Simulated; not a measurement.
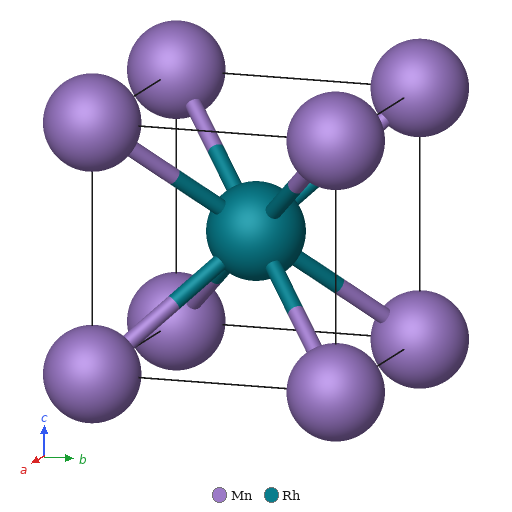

System: MnRh, space group Pm-3m (No. 221). The picture shows the cell.

Structure:
```xyz
2
Lattice="3.0440 0.0000 0.0000 0.0000 3.0440 0.0000 0.0000 0.0000 3.0440" Properties=species:S:1:pos:R:3 pbc="T T T"
Mn    0.0000    0.0000    0.0000
Rh    1.5220    1.5220    1.5220
```

How it was computed, with an electronic-structure code: deformation of a crystal at fixed volume, lengths along the axis scaled against those across it, fractional coordinates fixed, by plane-wave density functional theory with PAW datasets, free energies less that of the undisturbed cell, pressure positive in compression; scalar-relativistic. Level: r2SCAN, collinear spin.

| setting | value |
| --- | --- |
| wave cutoff | 500 eV |
| k mesh | 18×18×18 |
| occupations | Gaussian |
| smearing width | 0.15 eV |
| k shift | (0, 0, 0) (mesh steps) |
| start | as given |
| path | tetragonal |
| axis direction | (0, 0, 1) (Cartesian unit vector) |

Predict the energy change and pressure against relative axial ratio. The relative axial ratio takes the values 0.707, 0.850, 1.000, 1.414.

The energy change is 574 meV/atom at relative axial ratio 0.707 and 224 meV/atom at 1.414; the lowest computed point is at relative axial ratio 1.000 (0 meV/atom), and no other minimum shows among the points. The pressure goes from 11.1 GPa at relative axial ratio 0.707 to 1.1 GPa at 1.414, not monotonically, with a low of −3.4 GPa at 1.000, and changes sign near 0.85 and 1.32.

```csv
axial ratio relative to the start,energy change (meV/atom),pressure (GPa)
0.707,574,11.1
0.850,103,0.0
1.000,0,-3.4
1.414,224,1.1
```

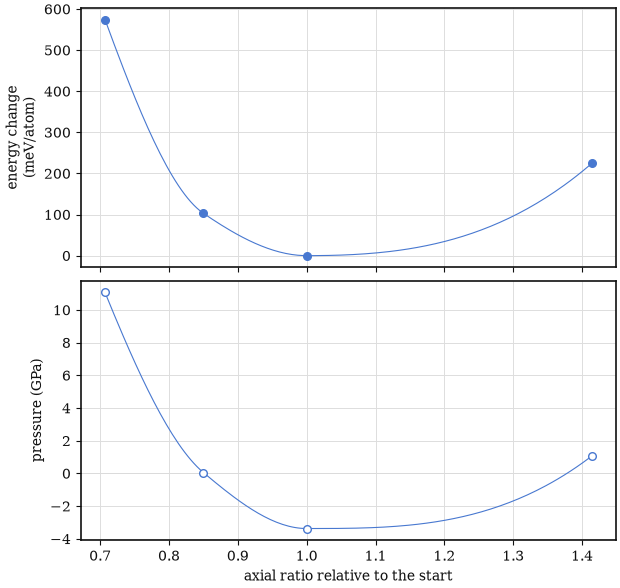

Caveats: reference crystal is not relaxed; state may not be the lowest.

Time and hardware: 4 of the runs behind this (r2SCAN single point; inputs of 2 atoms) took 29 s to 2 min of wall time each, on one thread of virtual AMD Turin (Zen 5). Launch command: `dft run input.yaml --threads 1 --pin off --max-ram 2560MiB --backend cpu --events-out ev --progress --plain --runs-dir out`. The hosts were shared with other jobs. The program was a development build.
